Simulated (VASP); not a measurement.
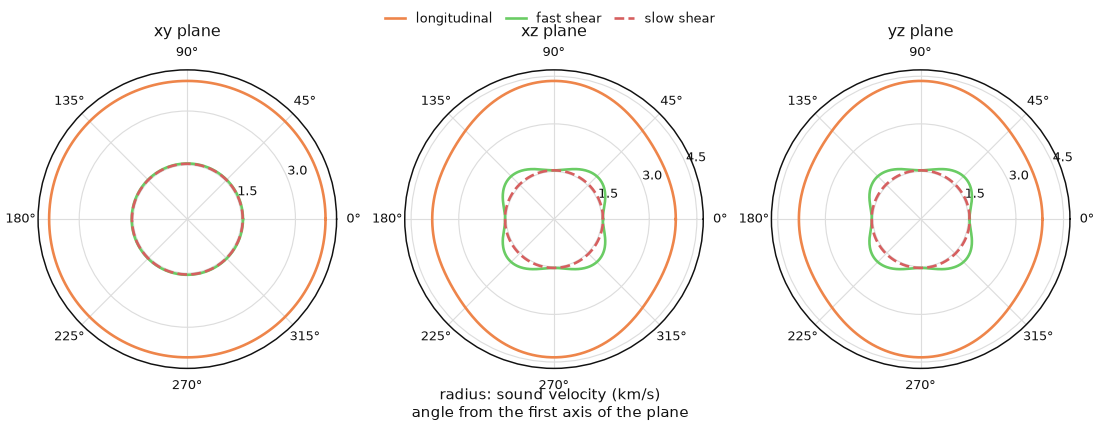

The figure shows the sound velocities against the direction of travel in the xy, xz and yz planes, from the elastic constants and the density for CuCl, space group P6_3mc (No. 186).

Starting cell:
```
CELL_PARAMETERS angstrom
3.82310 0.00000 0.00000
-1.91155 3.31090 0.00000
0.00000 0.00000 6.32480
ATOMIC_POSITIONS crystal
Cu 0.66667 0.33333 0.50790
Cu 0.33333 0.66667 0.00790
Cl 0.66667 0.33333 0.87710
Cl 0.33333 0.66667 0.37710
```

Computed with VASP 6.6.1: plane-wave DFT, no spin polarisation; elastic constants in Voigt order on the axes of the given cell. Level: PBE.

```
       setting                                 value
        k mesh                                 6×6×3
   occupations                              Gaussian
smearing width                               0.02 eV
    potentials  VASP PAW PBE potentials, recommended
   wave cutoff                                600 eV
       read at                          relaxed cell
```

The cell shown is the relaxed one, at which the result was read.

**How fast does sound travel along the Cartesian axes?**

Along x the longitudinal wave runs at 3.84 km/s and the transverse ones at 1.54 and 1.54 km/s; along y the longitudinal wave runs at 3.84 km/s and the transverse ones at 1.54 and 1.54 km/s; along z the longitudinal wave runs at 4.35 km/s and the transverse ones at 1.54 and 1.54 km/s; along x + y they run at 3.84, 1.54 and 1.54 km/s (density 4.11 g/cm³).

The PBE elastic-constant run behind this (4 atoms in its input) needed 12 min of wall time on one MPI rank of Intel Xeon 6975P-C (Granite Rapids). Launch command: `mpirun -np 1 vasp_std > vasp.out`. The host was shared with other jobs.
